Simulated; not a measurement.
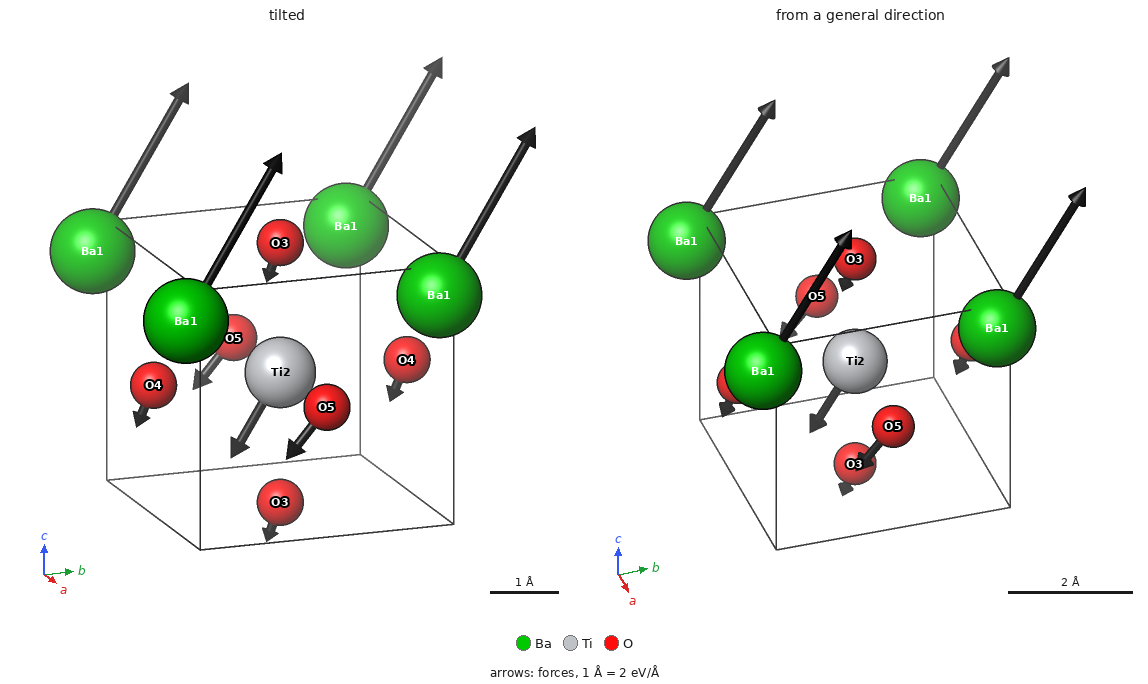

This spheres-only model is shown slightly off an axis and from a general direction. One simulation cell is framed, with atoms on its boundary repeated. The arrows are the computed forces on the atoms.

System: BaTiO₃. Setup: DFT r2SCAN, scalar-relativistic, plane waves, PAW; a kinetic-energy cutoff of 500 eV, an 8×8×8 grid in reciprocal space, Gaussian smearing of 0.05 eV, no spin polarisation.

Could this be the end point of a relaxation?

No. The atoms still feel forces of up to about 4.6 eV/Å, far above a usual threshold of 0.01 to 0.03 eV/Å.

Name the atom under the greatest force.

Ba1, about 4.6 eV/Å.

The structure comes from a structure as deposited in the Crystallography Open Database. The cell was then strained or its atoms displaced on purpose. The program was used for an electronic-structure calculation on it.

Timing: the r2SCAN single point behind this (5 atoms in its input) took 36 s on 2 threads of Arm Neoverse V2, with a peak memory of 0.62 GiB. The host was shared, and the program was a development build.
